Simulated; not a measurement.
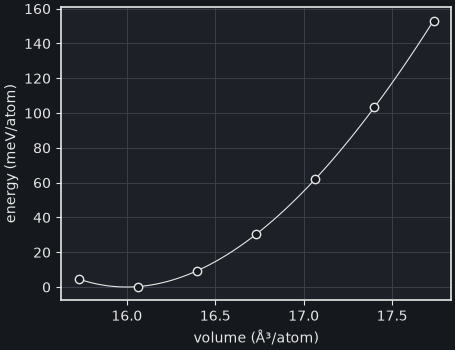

The plot gives the computed energy against volume.

Computed with an electronic-structure code: plane-wave DFT, no spin polarisation; energies at scaled volumes of the given cell, shape and fractions fixed, counted from the fit's minimum, third-order Birch-Murnaghan fit. Level: PBEsol.

**For which of these solids was it computed?**
A. W, Fm-3m (No. 225)
B. Cu₃Sn, Fm-3m (No. 225)
C. Ga, I4/mmm (No. 139)

A, W: energy from 0 meV/atom to 153 meV/atom, V0 16 Å³/atom, B0 314 GPa. The others give: Cu₃Sn, energy from 0.36 meV/atom to 62.53 meV/atom, V0 13.88 Å³/atom, B0 129 GPa; Ga, energy from 0.08 meV/atom to 12.83 meV/atom, V0 17.63 Å³/atom, B0 62.3 GPa.

For Ga, limits of the calculation: the atomic fractions, and in a volume scan the shape, are frozen while scaling, which makes layered, chain and framework solids too stiff.

Time and hardware: 3 timed runs behind this (PBEsol equation of state) took 9.4 to 26 s of wall time each, on one thread of Intel Xeon at 2.3 GHz. The hosts were shared, and the program was a development build.
